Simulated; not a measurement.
# Cr5Te8: a trial structure relaxed, part 2 of 3

Aim: relax Cr5Te8 from this start, structure listed in a database for this formula (C2/m, No. 12), and see where it ends.

DFT PBE, scalar-relativistic, plane waves, PAW. Earlier steps stand in the parts before.

## (3) The relaxation

input.yaml reads:

```yaml
crystal:
  lattice:
    - [6.1889676293, -3.966515245, 0.0]
    - [6.1889676293, 3.966515245, 0.0]
    - [-6.1032854291, 0.0, 6.8548569073]
  atoms:
    - { symbol: Cr, position: [0.73451854, 0.26548146, 0.5], spin: 3.23 }
    - { symbol: Cr, position: [0.26548146, 0.73451854, 0.5], spin: 3.23 }
    - { symbol: Cr, position: [0.26553752, 0.26553752, 0.00983466], spin: 3.25 }
    - { symbol: Cr, position: [0.73446248, 0.73446248, 0.99016534], spin: 3.25 }
    - { symbol: Cr, position: [0.0, 0.0, 0.0], spin: 3.41 }
    - { symbol: Te, position: [0.54579662, 0.54579662, 0.33432583], spin: -0.18 }
    - { symbol: Te, position: [0.45420338, 0.45420338, 0.66567417], spin: -0.18 }
    - { symbol: Te, position: [0.96652839, 0.45709331, 0.16894032], spin: -0.17 }
    - { symbol: Te, position: [0.03347161, 0.54290669, 0.83105968], spin: -0.17 }
    - { symbol: Te, position: [0.54290669, 0.03347161, 0.83105968], spin: -0.17 }
    - { symbol: Te, position: [0.45709331, 0.96652839, 0.16894032], spin: -0.17 }
    - { symbol: Te, position: [0.0275743, 0.0275743, 0.32623462], spin: -0.16 }
    - { symbol: Te, position: [0.9724257, 0.9724257, 0.67376538], spin: -0.16 }
basis:
  ecutwfc: 420
kpoints:
  mp_grid: { grid: [6, 6, 6] }
hamiltonian:
  xc: pbe
scf:
  occupations: { method: gaussian, width: 0.1 }
output:
  forces: true
  stress: true
  eigenvalues: true
  populations: true
magnetization:
  spin_polarized: true
relax:
  adjacent_minimum: "off"
  f_tol: 0.01
  max_steps: 80
  cell: { stress_tol: 0.05 }
```

On the command line:

```bash
> dft run input.yaml --threads 8 --pin off --max-ram 20480MiB --backend cpu --events-out ev --progress --plain --runs-dir out
```

Output:

```text
Warning: RAYON_NUM_THREADS=8 ignored (pool sized by the plan → 8); use --threads N
Engine: dft, x86_64-unknown-linux-gnu
Pseudopotentials: kind: paw
Pseudopotential: Cr, paw, valence charge 14, recommended cutoff 420 eV (normal), Cr.paw
Pseudopotential: Te, paw, valence charge 16, recommended cutoff 420 eV (normal), Te.paw
Functional definition: PBE
  parameter kappa = 0.804
  parameter beta = 0.06672455060314922
  exchange = pbe_x(kappa = kappa, mu = beta*pi^2/3)
  correlation = pbe_c(beta = beta)
Crystal: 13 atoms, lattice volume = 336.555 Å³
Basis set: ecut = 420 eV, 6597 PW (Γ), exchange–correlation on 100×100×128 points (8 copies of the dense FFT grid, shifted against one another)
Bands: 130, of which v1, the nominal top of the filled ones, is band 99 counted from 1 (98 counted from 0)
Symmetry: 4 space group operations
Space group: C2/m (ITA 12), of the structure as read, at distance tolerance 7.0e-5 Å
Magnetic group: BNS 12.58 (UNI 65), of the structure as read, at distance tolerance 7.0e-5 Å
k-points: 68 of 216
Non-local potential: Cr, projectors of the file, l = 0: 3, l = 1: 2, l = 2: 3, l = 3: 1
Non-local potential: Te, projectors of the file, l = 0: 2, l = 1: 2, l = 2: 2, l = 3: 2
PAW form: soft (Blöchl's): semilocal exchange-correlation on the pseudo side does not see the compensation charge
PAW one-centre angular grid: Cr, 590 points (default); XC on 64 Gauss nodes
PAW one-centre angular grid: Te, 590 points (default); XC on 64 Gauss nodes
Initial density: superposition of atomic densities (chi_scale 0.1, normalization cell)
Starting moments: Σ|m| = 17.73 μB on 13 of 13 sites
Initial wavefunctions: pseudopotential atomic-orbital guess
Functional: x = pbe(κ = 0.804, μ = 0.2195149727645171), c = pbe(β = 0.06672455060314922)
SCF iter   1: F=—  HF=-72731.938024 eV  |F-HF|=—  |Δ(HF+E_count)|=         —  Δρ=3.66e-2 (↑3.66e-2 ↓2.95e-2)  dr2=1.44e1  dr2_m=3.57e-1  M=14.196 μB ∫|m|=16.541 μB  β_m=0.30  ethr=3.10e-3  ⟨swp⟩=6.4  Hψ=67807  notcnv=0  defer=172
Mixer restart at iter 1: flushing history
preconditioner: auto → Kerker (q_TF=auto, 2.497 Å⁻¹)  [metal: Δε(μ)=0.002 eV  Ē_g=7.786 eV  σ=0.100 eV  W_gap=0.01  n_scr=90 (ndim 8)  ℏωp=17.9 eV  f_vac=0.015  D(μ)=6.46/eV (n_scr^D=40)]
spin=Collinear: Kerker preconditioning applied to the charge; magnetization (m = ρ↑ − ρ↓) channel mixes plain (no charge-response kernel on spin).
SCF iter   2: F=—  HF=-72731.166174 eV  |F-HF|=—  |Δ(HF+E_count)|=   7.72e-1  Δρ=2.02e-2 (↑1.61e-2 ↓2.02e-2)  dr2=4.05e0  dr2_m=2.68e-1  M=14.303 μB ∫|m|=16.977 μB  β_m=0.44  ethr=3.10e-3  ⟨swp⟩=2.9  Hψ=25079  notcnv=0  defer=2362
SCF iter   3: F=—  HF=-72731.028903 eV  |F-HF|=—  |Δ(HF+E_count)|=   1.37e-1  Δρ=9.47e-3 (↑9.47e-3 ↓9.33e-3)  dr2=5.11e-1  dr2_m=1.65e-1  M=14.380 μB ∫|m|=17.477 μB  β_m=0.71  ethr=2.05e-3  ⟨swp⟩=2.1  Hψ=22803  notcnv=0  defer=2362
SCF iter   4: F=—  HF=-72731.030178 eV  |F-HF|=—  |Δ(HF+E_count)|=   1.27e-3  Δρ=4.01e-3 (↑4.01e-3 ↓1.07e-3)  dr2=1.10e-1  dr2_m=1.15e-2  M=14.411 μB ∫|m|=17.966 μB  β_m=0.85  ethr=2.58e-4  ⟨swp⟩=2.2  Hψ=28889  notcnv=0  defer=2384
SCF iter   5: F=—  HF=-72731.057433 eV  |F-HF|=—  |Δ(HF+E_count)|=         —  Δρ=1.94e-3 (↑1.94e-3 ↓7.66e-4)  dr2=2.80e-2  dr2_m=4.78e-3  M=14.429 μB ∫|m|=18.248 μB  β_m=0.85  ethr=5.57e-5  ⟨swp⟩=2.1  Hψ=23601  notcnv=0  defer=2400
Mixer restart at iter 5: flushing history
SCF iter   6: F=—  HF=-72731.053360 eV  |F-HF|=—  |Δ(HF+E_count)|=   4.07e-3  Δρ=1.45e-3 (↑1.45e-3 ↓6.62e-4)  dr2=1.47e-2  dr2_m=6.69e-4  M=14.403 μB ∫|m|=18.218 μB  β_m=0.73  ethr=1.41e-5  ⟨swp⟩=2.0  Hψ=32588  notcnv=0  defer=2409
SCF iter   7: F=—  HF=-72731.054516 eV  |F-HF|=—  |Δ(HF+E_count)|=   1.16e-3  Δρ=4.55e-4 (↑4.55e-4 ↓3.52e-4)  dr2=4.58e-3  dr2_m=2.73e-4  M=14.414 μB ∫|m|=18.262 μB  β_m=0.84  ethr=7.43e-6  ⟨swp⟩=2.1  Hψ=32265  notcnv=0  defer=2401
SCF iter   8: F=—  HF=-72731.054833 eV  |F-HF|=—  |Δ(HF+E_count)|=   3.16e-4  Δρ=3.01e-4 (↑3.01e-4 ↓1.61e-4)  dr2=1.22e-3  dr2_m=4.99e-5  M=14.408 μB ∫|m|=18.266 μB  β_m=0.82  ethr=2.31e-6  ⟨swp⟩=2.0  Hψ=21337  notcnv=0  defer=2401
SCF iter   9: F=—  HF=-72731.054894 eV  |F-HF|=—  |Δ(HF+E_count)|=   6.17e-5  Δρ=2.23e-4 (↑2.23e-4 ↓6.83e-5)  dr2=3.33e-4  dr2_m=3.04e-5  M=14.407 μB ∫|m|=18.271 μB  β_m=0.72  ethr=6.15e-7  ⟨swp⟩=2.0  Hψ=30278  notcnv=0  defer=2401
SCF iter  10: F=—  HF=-72731.054898 eV  |F-HF|=—  |Δ(HF+E_count)|=   4.03e-6  Δρ=1.25e-4 (↑1.25e-4 ↓6.71e-5)  dr2=1.82e-4  dr2_m=3.50e-6  M=14.409 μB ∫|m|=18.275 μB  β_m=0.86  ethr=1.68e-7  ⟨swp⟩=2.0  Hψ=30385  notcnv=0  defer=2399
SCF iter  11: F=—  HF=-72731.054951 eV  |F-HF|=—  |Δ(HF+E_count)|=   5.24e-5  Δρ=3.49e-5 (↑3.49e-5 ↓2.76e-5)  dr2=1.78e-5  dr2_m=1.61e-6  M=14.408 μB ∫|m|=18.271 μB  β_m=0.93  ethr=9.22e-8  ⟨swp⟩=2.0  Hψ=30365  notcnv=0  defer=2402
SCF iter  12: F=—  HF=-72731.054960 eV  |F-HF|=—  |Δ(HF+E_count)|=   9.49e-6  Δρ=4.05e-5 (↑4.05e-5 ↓9.46e-6)  dr2=6.92e-6  dr2_m=1.07e-6  M=14.408 μB ∫|m|=18.270 μB  β_m=0.82  ethr=8.97e-9  ⟨swp⟩=2.0  Hψ=30472  notcnv=0  defer=2402
SCF iter  13: F=—  HF=-72731.054960 eV  |F-HF|=—  |Δ(HF+E_count)|=   1.88e-7  Δρ=1.75e-5 (↑1.75e-5 ↓5.38e-6)  dr2=1.68e-6  dr2_m=1.74e-7  M=14.408 μB ∫|m|=18.270 μB  β_m=0.75  ethr=3.49e-9  ⟨swp⟩=2.0  Hψ=30361  notcnv=0  defer=2402
SCF iter  14: F=—  HF=-72731.054961 eV  |F-HF|=—  |Δ(HF+E_count)|=   3.33e-7  Δρ=4.46e-6 (↑4.46e-6 ↓3.16e-6)  dr2=3.74e-7  dr2_m=7.60e-9  M=14.408 μB ∫|m|=18.270 μB  β_m=0.85  ethr=8.49e-10  ⟨swp⟩=2.0  Hψ=30673  notcnv=0  defer=2402
SCF iter  15: F=—  HF=-72731.054961 eV  |F-HF|=—  |Δ(HF+E_count)|=   1.74e-7  Δρ=1.90e-6 (↑1.90e-6 ↓1.66e-6)  dr2=9.40e-8  dr2_m=3.96e-10  M=14.408 μB ∫|m|=18.270 μB  β_m=0.92  ethr=1.89e-10  ⟨swp⟩=2.0  Hψ=21721  notcnv=0  defer=2402
SCF iter  16: F=-72731.054961 eV  HF=-72731.054961 eV  |F-HF|=7.24e-8  |Δ(HF+E_count)|=   5.93e-8  Δρ=2.96e-6 (↑2.96e-6 ↓1.05e-6)  dr2=7.57e-8  dr2_m=2.95e-9  M=14.408 μB ∫|m|=18.270 μB  ethr=4.75e-11  ⟨swp⟩=9.8  Hψ=79723  notcnv=0
SCF 1 converged in 16 iterations: F = -72731.054961 eV  dr2 = 7.57e-8
relax step   1: F+E_penalty+E_count = -72731.05496093 eV  Δ(F+E_penalty+E_count) = +0.000e0 eV  max|allowed force component| = 7.779e-2 eV/Å  Δτ_max = 0.0000 Å  P = -0.672 GPa  Ω = 336.555 Å³  (16 SCF iters, dr2 threshold 1.00e-7 eV, accepted)
[... 20 lines left out ...]
relax step   2: F+E_penalty+E_count = -72731.04778243 eV  Δ(F+E_penalty+E_count) = +7.178e-3 eV  max|allowed force component| = 9.218e-2 eV/Å  Δτ_max = 0.0765 Å  P = +0.633 GPa  Ω = 324.440 Å³  energy of the carried Pulay correction = +2.543e-3 eV  (10 SCF iters, dr2 threshold 1.30e-6 eV, rejected (line search))
[... 21 lines left out ...]
relax step   3: F+E_penalty+E_count = -72731.07153229 eV  Δ(F+E_penalty+E_count) = -1.657e-2 eV  max|allowed force component| = 5.687e-3 eV/Å  Δτ_max = 0.0283 Å  P = -0.036 GPa  Ω = 331.013 Å³  energy of the carried Pulay correction = +1.152e-3 eV  (15 SCF iters, accepted)
[... 14 lines left out ...]
relax step   4: F+E_penalty+E_count = -72731.07171182 eV  Δ(F+E_penalty+E_count) = -1.795e-4 eV  max|allowed force component| = 1.580e-3 eV/Å  Δτ_max = 0.0018 Å  P = -0.000 GPa  Ω = 330.646 Å³  energy of the carried Pulay correction = +1.228e-3 eV  (8 SCF iters, dr2 threshold 1.24e-8 eV, accepted)
[... 12 lines left out ...]
relax step   5: F+E_penalty+E_count = -72731.07051390 eV  Δ(F+E_penalty+E_count) = +1.198e-3 eV  max|allowed force component| = 1.513e-3 eV/Å  Δτ_max = 0.0000 Å  P = -0.001 GPa  Ω = 330.646 Å³  stress off target by 1.55e-2 GPa  SCF on the basis re-selected at this cell (its energy is not comparable with the rows above)  (6 SCF iters)
basis re-selected at this cell: Δ(F+E_penalty+E_count) = +1.198e-3 eV, ΔP = -0.001 GPa vs the last step (what re-selecting the basis moved, of the pressure what is left beyond the Pulay correction that the steps carried, after the strain that the cell walked since its last selection, with what the two solves' SCF thresholds leave and, on support functions, any second-order correction that the steps lacked; it is no measure of the basis error at this ecutwfc). This SCF's stress stands 1.55e-2 GPa from its target on what of the cell is left free (relax.cell.stress_tol is 5.00e-2 GPa) and its largest allowed force component is 1.51e-3 eV/Å (relax.f_tol is 1.00e-2 eV/Å): within both
SCF converged after 6 iterations
Magnetization: 14.3739 μB (106.1870 up, 91.8130 down)
Absolute magnetization: 18.1125 μB (∫|ρ↑−ρ↓|, with the PAW one-centre terms)
Spin contamination: 0.9994 ħ² per cell (⟨S²⟩ above its minimum at these occupations)
Per-site moments (μB) at R_I (Å): [(2.911204889424764, 1.105720840898417), (2.9112048894247633, 1.105720840898417), (2.9402406626521045, 1.1029821455197997), (2.940240662652105, 1.1029821455198001), (3.072823326071393, 1.135354127882707), (-0.15925173186887776, 1.1029821455197997), (-0.15925173186887798, 1.1029821455198001), (-0.1470977296716707, 1.1246484678359254), (-0.14709772967167045, 1.1246484678359256), (-0.14709772967167054, 1.1246484678359256), (-0.14709772967167067, 1.1246484678359254), (-0.14696641040186376, 1.1434071848472156), (-0.14696641040186423, 1.1434071848472158)]
Free energy (F): -72731.070514 eV
Harris-Foulkes:  -72731.070514 eV  (|F-HF|=2.91e-11)
Internal energy: -72731.048476 eV  (E = F + TS)
E sigma→0 (E₀):  -72731.059495 eV
Entropy (-TS):   -0.022038 eV (-1.695 meV/atom)
Fermi energy:    10.395914 eV
--- Per-component energies (eV) ---
  E_band       = -3178.603962
  E_kinetic    = 3153.689304
  E_local      = -19247.953340  (includes V_loc(G=0)·N_el)
  E_nonlocal   = -2063.521421
  E_hartree    = 10480.189247
  E_xc         = -1685.779327
  E_vxc        = -1714.619522  (∫ρ·V_xc dr)
  E_paw        = -43294.713924  (= ΣΔE_a)
  E_vpaw       = -4266.577294  (= ΣTr[D̂ρ^β])
  E_aug_tail   = 0.000325  (compensation charges beyond the density's cutoff)
  E_ewald      = -20072.959340
  E_smearing   = -0.022038  (= −TS)
  E_closure    = -0.000000  (closes the sum)
  Σ components = -72731.070514   (vs F -72731.070514, Δ=0.00e0)
--- Forces (eV/Å), atoms counted from 1 ---
  atom   1  Cr     0.00000000    -0.00094089    -0.00000000
  atom   2  Cr    -0.00000000     0.00094089     0.00000000
  atom   3  Cr     0.00029134    -0.00000000    -0.00150957
  atom   4  Cr    -0.00029134     0.00000000     0.00150957
  atom   5  Cr     0.00000000     0.00000000     0.00000000
  atom   6  Te    -0.00151324     0.00000000     0.00109077
  atom   7  Te     0.00151324    -0.00000000    -0.00109077
  atom   8  Te     0.00023096    -0.00021934    -0.00007894
  atom   9  Te    -0.00023096     0.00021934     0.00007894
  atom  10  Te    -0.00023096    -0.00021934     0.00007894
  atom  11  Te     0.00023096     0.00021934    -0.00007894
  atom  12  Te     0.00123056    -0.00000000    -0.00067335
  atom  13  Te    -0.00123056     0.00000000     0.00067335
  max |Σ_I F_I| component: 2.17e-19 eV/Å
--- Stress (GPa, compression-positive) ---
       -0.015327       0.000000       0.001817
        0.000000       0.006083      -0.000000
        0.001817      -0.000000       0.005259
  P = ⅓ Tr σ = -0.0013 GPa (-0.013 kbar)
--- Band table (eV; the first three rows and the last of 136) ---
  k-point 0 ↑: bands = ["-62.3558", "-62.2668", "-62.2666", "-62.2106", "-62.2105", "-33.7502", "-33.7487", "-33.7014", "-33.6450", "-33.6447", "-33.6365", "-33.6313", "-33.6312", "-33.6310", "-33.5883", "-33.5861", "-33.5852", "-33.5844", "-33.5766", "-33.5758", "-26.2617", "-26.2602", "-26.2593", "-26.2591", "-26.2521", "-26.2497", "-26.2489", "-26.2484", "-26.2480", "-26.2470", "-26.2467", "-26.2445", "-26.2284", "-26.2275", "-26.2272", "-26.2270", "-26.2266", "-26.2245", "-26.2241", "-26.2226", "-26.2122", "-26.2045", "-26.1995", "-26.1981", "-26.1957", "-26.1947", "-26.1753", "-26.1748", "-26.1705", "-26.1703", "-26.0135", "-26.0128", "-26.0057", "-26.0051", "-25.9980", "-25.9956", "-25.9955", "-25.9955", "-25.9875", "-25.9870", "-2.0902", "-0.4980", "-0.3494", "-0.3493", "-0.2288", "-0.2032", "-0.1021", "-0.0619", "4.6802", "5.0337", "5.0966", "5.2727", "5.6209", "5.8533", "6.8029", "7.1374", "7.2857", "7.4903", "7.6968", "7.7423", "7.7524", "7.8455", "7.8577", "7.8598", "8.1117", "8.3153", "8.3217", "8.4350", "8.7526", "8.8532", "8.9464", "8.9811", "9.0120", "9.0134", "9.2054", "9.3144", "9.3241", "9.3371", "9.3866", "9.4176", "9.4555", "9.5489", "9.6598", "10.1001", "10.7913", "10.8155", "10.8185", "10.9544", "11.3678", "11.5952", "11.7872", "11.7965", "12.2231", "12.3082", "12.5599", "12.6962", "12.9908", "14.2000", "14.2976", "14.3472", "14.5723", "14.7456", "15.1721", "15.4069", "15.5638", "15.9993", "16.0048", "16.1133", "16.6901", "16.7395"]
[... 3 lines left out ...]
--- Relaxed structure (4 steps of the walk, 3 accepted, 1 SCFs on fresh bases) ---
  F+E_penalty+E_count = -72731.07051390 eV   max|allowed force component| = 1.513e-3 eV/Å   (the final SCF, on the basis selected at the relaxed cell)
  cell:  # Å, volume = 330.6464 Å³
    - [6.134061209156123, -3.9479482291884147, 0.0019125136398791698]
    - [6.134061209156123, 3.9479482291884147, 0.0019125136398791625]
    - [-6.047020865731748, -6.6586550437990245e-18, 6.824868990925959]
  atoms:
    - { symbol: Cr, position: [0.7320532431371239, 0.26794675686287583, 0.49999999999999983] }
    - { symbol: Cr, position: [0.26794675686287583, 0.7320532431371239, 0.49999999999999983] }
    - { symbol: Cr, position: [0.26522208365304234, 0.26522208365304234, 0.010952788927458303] }
    - { symbol: Cr, position: [0.7347779163469575, 0.7347779163469575, 0.9890472110725416] }
    - { symbol: Cr, position: [2.4676822766964632e-20, -5.81095676902222e-21, 7.02210937822464e-36] }
    - { symbol: Te, position: [0.5477925240840326, 0.5477925240840326, 0.3335267550728192] }
    - { symbol: Te, position: [0.45220747591596716, 0.45220747591596716, 0.6664732449271805] }
    - { symbol: Te, position: [0.9645999928817529, 0.45755769698097243, 0.1694986278430385] }
    - { symbol: Te, position: [0.03540000711824692, 0.5424423030190273, 0.8305013721569612] }
    - { symbol: Te, position: [0.5424423030190273, 0.03540000711824692, 0.8305013721569612] }
    - { symbol: Te, position: [0.45755769698097243, 0.9645999928817529, 0.1694986278430385] }
    - { symbol: Te, position: [0.028309284098577164, 0.028309284098577164, 0.32789856183067345] }
    - { symbol: Te, position: [0.9716907159014224, 0.9716907159014224, 0.6721014381693261] }
--- Löwdin populations: 13 sites ---
  site symbol       q [e]    m [muB]
     0     Cr     13.5848     3.2429
     1     Cr     13.5848     3.2429
     2     Cr     13.5862     3.2804
     3     Cr     13.5862     3.2804
     4     Cr     13.5883     3.3809
     5     Te     16.1566    -0.3129
     6     Te     16.1566    -0.3129
     7     Te     16.1396    -0.2674
     8     Te     16.1396    -0.2674
     9     Te     16.1396    -0.2674
    10     Te     16.1396    -0.2674
    11     Te     16.1868    -0.2569
    12     Te     16.1868    -0.2569
  spilling = 0.004163 (of n_electrons = 198.000000)
```

It took 8.6 min on 8 threads of Intel Xeon Platinum 8488C (Sapphire Rapids), shared host; peak memory 4.8 GiB.

The steps of the relaxation:

| step | E - E(step 1) (eV/cell) | largest force component (eV/Å) | pressure (GPa) | volume (Å³) |
| --- | --- | --- | --- | --- |
| 1 | 0.0000 | 0.0778 | -0.67 | 336.55 |
| 2 | 0.0072 | 0.0922 | 0.63 | 324.44 |
| 3 | -0.0166 | 0.0057 | -0.04 | 331.01 |
| 4 | -0.0168 | 0.0016 | 0.00 | 330.65 |
| 5 | -0.0156 | 0.0015 | 0.00 | 330.65 |

Step 1 is the start. Step 5 repeats the geometry before it on a plane-wave basis chosen anew for that cell, so its energy need not be comparable with the rows above. Step 2 was tried and not accepted.

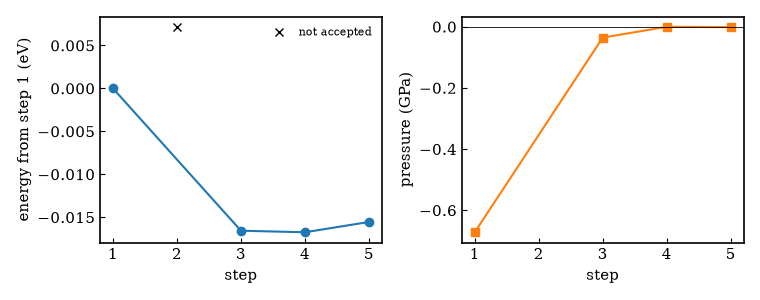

Energy and pressure along the relaxation.

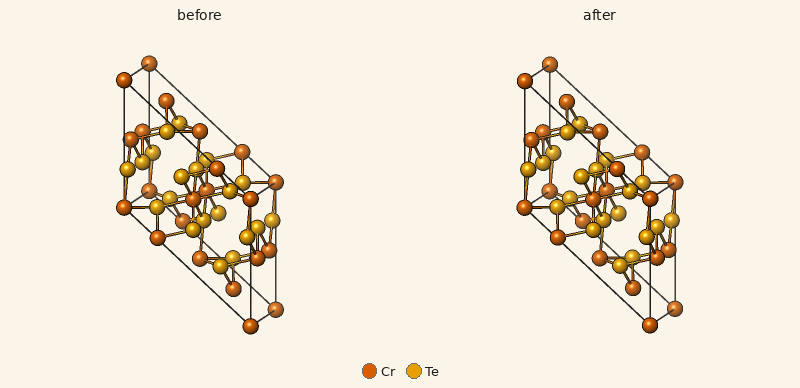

The structure before (left) and after (right) the relaxation, drawn at the same scale.

Lengths and angles in the start's conventional setting:

|  | before | after | change |
| --- | --- | --- | --- |
| a (Å) | 12.378 | 12.268 | -0.9 % |
| b (Å) | 7.933 | 7.896 | -0.5 % |
| c (Å) | 9.178 | 9.118 | -0.7 % |
| β (°) | 131.68 | 131.52 | -0.1 % |
| volume (Å³/atom) | 25.89 | 25.43 | -1.8 % |
| shortest distance (Å) | 2.676 | 2.674 | -0.1 % |
| space group (0.01 Å) | C2/m | C2/m | same |

Forces and stress were held to the start's 4 operations: a distortion of lower symmetry was not tested.

Per atom:

| atom | moment in the atom's sphere (μB) | Löwdin electrons |
| --- | --- | --- |
| Cr1 | 2.91 | 13.58 |
| Cr2 | 2.91 | 13.58 |
| Cr3 | 2.94 | 13.59 |
| Cr4 | 2.94 | 13.59 |
| Cr5 | 3.07 | 13.59 |
| Te6 | -0.16 | 16.16 |
| Te7 | -0.16 | 16.16 |
| Te8 | -0.15 | 16.14 |
| Te9 | -0.15 | 16.14 |
| Te10 | -0.15 | 16.14 |
| Te11 | -0.15 | 16.14 |
| Te12 | -0.15 | 16.19 |
| Te13 | -0.15 | 16.19 |

The Löwdin counts miss 0.82 of the 198 electrons, which the atomic orbitals do not span, so they are no charges.

[end of part 2 of 3]
